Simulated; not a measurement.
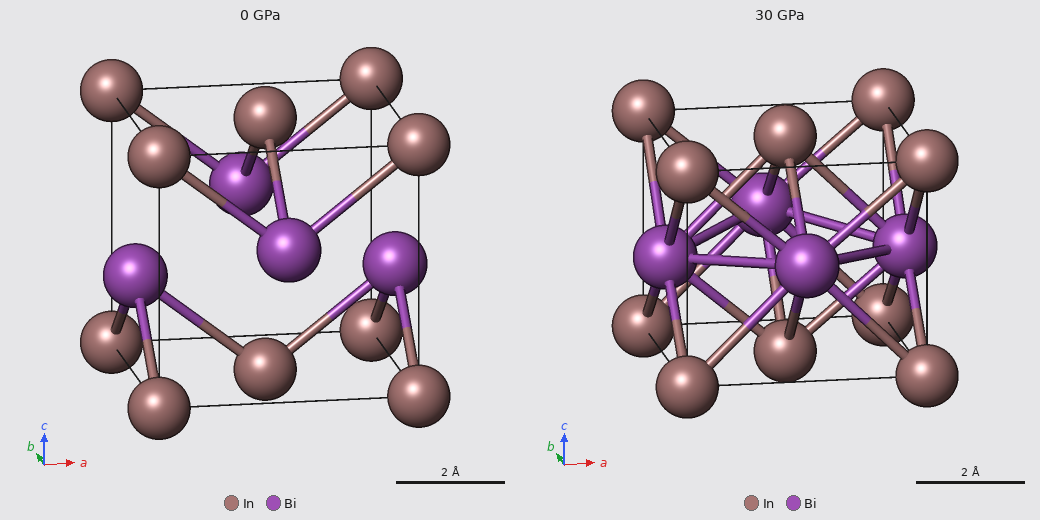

InBi, space group P4/nmm (No. 129), relaxed (cell and atoms) under a series of hydrostatic pressures; the conventional cell is drawn at the lowest and the highest, to one scale (sticks follow a distance rule). The start was a structure as deposited in the Crystallography Open Database.

Alike in all runs: unnamed code; functional PBEsol; potentials built-in PAW; cutoff 420 eV; k mesh 6 × 6 × 6 on the run's cell of 4 atoms; occupations fermi-dirac, width 0.05 eV; no spin polarisation; no spin-orbit coupling.

| pressure (GPa) | volume (Å³/atom) | a (Å) | c (Å) |
| --- | --- | --- | --- |
| 0.0 | 29.167 | 4.910 | 4.839 |
| 2.0 | 27.850 | 4.879 | 4.679 |
| 5.0 | ? | ? | ? |
| 10.0 | 24.860 | 4.738 | 4.429 |
| 20.0 | 22.707 | 4.616 | 4.262 |
| 30.0 | 21.231 | 4.533 | 4.134 |

Question: What equation of state do the given rows imply, and what volume does it predict for the missing row?

Answer: The fit gives V0 = 29.10 Å³/atom, B0 = 43 GPa and B0′ = 5.1, which puts the volume at 5.0 GPa at 26.53 Å³/atom. The run gave volume 26.479 Å³/atom; a 4.821 Å; c 4.557 Å.

Question: Which axis yields most up to 30 GPa?

Answer: The c axis: a −7.7 %, c −14.6 %, against −27.2 % in volume.

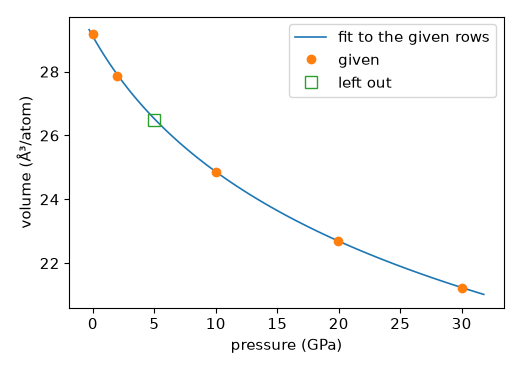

Volume against pressure, with the fit. The structure was kept in its own symmetry, so a change to another phase within this range wouldn't be seen.

Caveat: the plane-wave basis is chosen anew once the cell has moved, so the energies of steps on either side of that aren't comparable; spin-orbit coupling is left out, which matters for Bi, in volumes and forces too.

Cost: 6 timed runs behind this (PBEsol cell relaxation; inputs of 4 atoms) took 40 to 96 s of wall time each (median 78 s), on 2 threads of Intel Xeon at 2.5 GHz (Skylake/Cascade Lake). Launch command: `dft run input.yaml --threads 2 --pin off --max-ram 5632MiB --backend cpu --events-out ev --progress --plain --runs-dir out`. The hosts were shared, and the program was a development build.
